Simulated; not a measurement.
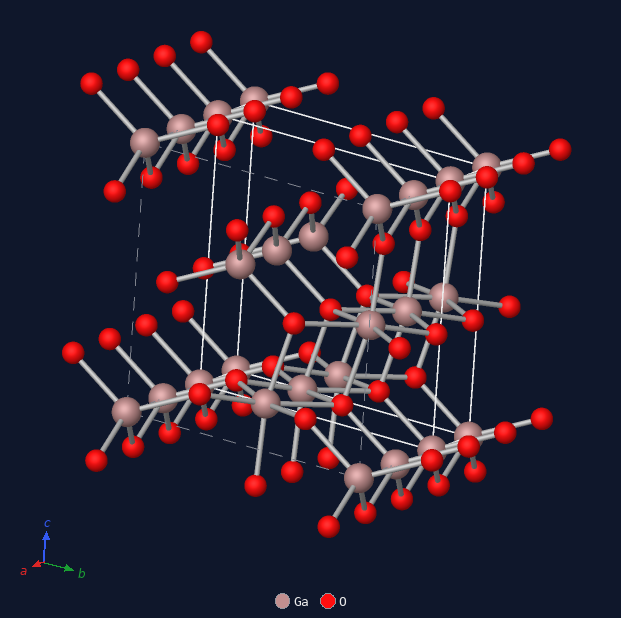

An orthographic ball-and-stick view of the structure, slightly off an axis. The structure is repeated 3×1×1 times; solid lines mark one unit cell. Some neighbours outside the box are added.

Ga2O3, a = 3.08 Å, b = 5.88 Å, c = 6.42 Å, α = 103.29°, β = 103.91°, γ = 90.00°.

The numbers come from DFT PBE, scalar-relativistic, plane waves, PAW, using 420 eV cutoff, k-points about 0.21 Å⁻¹ apart, Gaussian smearing of 0.05 eV, no spin polarisation.

> Is the electronic structure metallic or gapped?

A semiconductor at this level, with a gap of 1.99 eV on the k-mesh (the true edges may lie between mesh points, so the gap can be somewhat smaller).

> What is the computed pressure?

The computed pressure is -0.1 GPa, close to zero.

Provenance: a measured structure from the Crystallography Open Database. The cell was then strained or its atoms displaced on purpose. It was the input of a calculation with the program.

Run time: the PBE single point behind this (10 atoms in its input) needed 48 s of wall time on 2 threads of Arm Neoverse V2, with a peak memory of 0.88 GiB. The host was shared, so the time is rough. The program was a development build.
